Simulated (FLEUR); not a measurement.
System: Pt (space group P6_3/mmc).

Method: all-electron LAPW DFT, no spin polarisation; energies at scaled volumes of the given cell, shape and fractions fixed, counted from the fit's minimum, third-order Birch-Murnaghan fit (FLEUR MaX-R8.1 (later development tree)). All runs: no spin polarisation.

```
       setting         value
        k mesh       11×11×6
   occupations   Fermi–Dirac
smearing width       0.05 eV
    potentials  all electron
```

Predict the energy against volume, with one curve for each functional. The cases: SCAN; LDA.

The fitted equilibrium volumes, smallest first, are LDA 14.874, SCAN 15.075 Å³/atom. The fitted bulk moduli, smallest first, are SCAN 286.6, LDA 301.0 GPa.

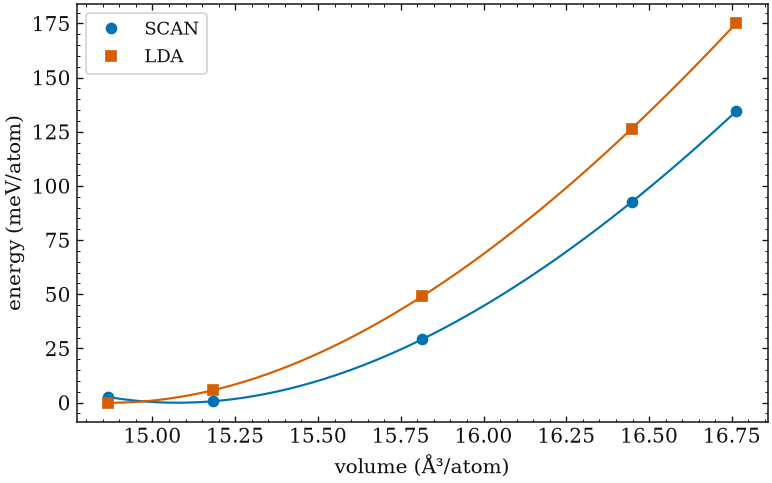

Keep in mind: the fit and the printed pressures may not fully agree, or the minimum may lie near the end of the range (LDA); spin-orbit coupling left out, heavy elements; the atomic fractions, and in a volume scan the shape, are frozen while scaling, which makes layered, chain and framework solids too stiff.
